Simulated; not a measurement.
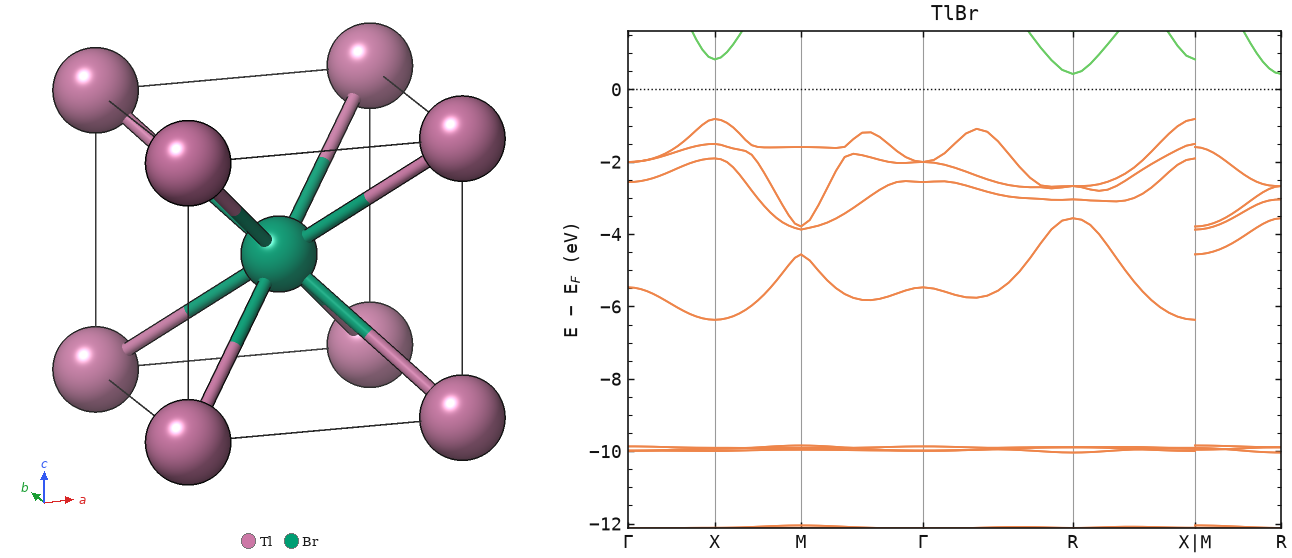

Band structure, beside the structure. Energies are counted from the Fermi level.

System: CsCl-type TlBr, space group Pm-3m, 2 atoms in the cell.

Space group Pm-3m (No. 221). a = 3.980 Å, b = 3.980 Å, c = 3.980 Å, α = 90.00°, β = 90.00°, γ = 90.00°
```
atom  site  symmetry       x       y       z
  Tl    1a      m-3m  0.0000  0.0000  0.0000
  Br    1b      m-3m  0.5000  0.5000  0.5000
```

PBE, built-in PAW, spin-orbit coupling, no magnetisation, 5×5×5 k mesh, 420 eV cutoff.

> What does the band structure say about the gap?

The bands leave a gap. The gap along this path is 1.24 eV and indirect, from the valence-band top at X to the conduction-band bottom at R; the smallest direct gap is 1.65 eV, at X.

Run time: the PBE band structure with spin-orbit coupling behind this (2 atoms in its input) needed 9.1 s of wall time on 2 threads of Arm Neoverse V2, with a peak memory of 0.4 GiB. The host was shared, and the program was a development build.
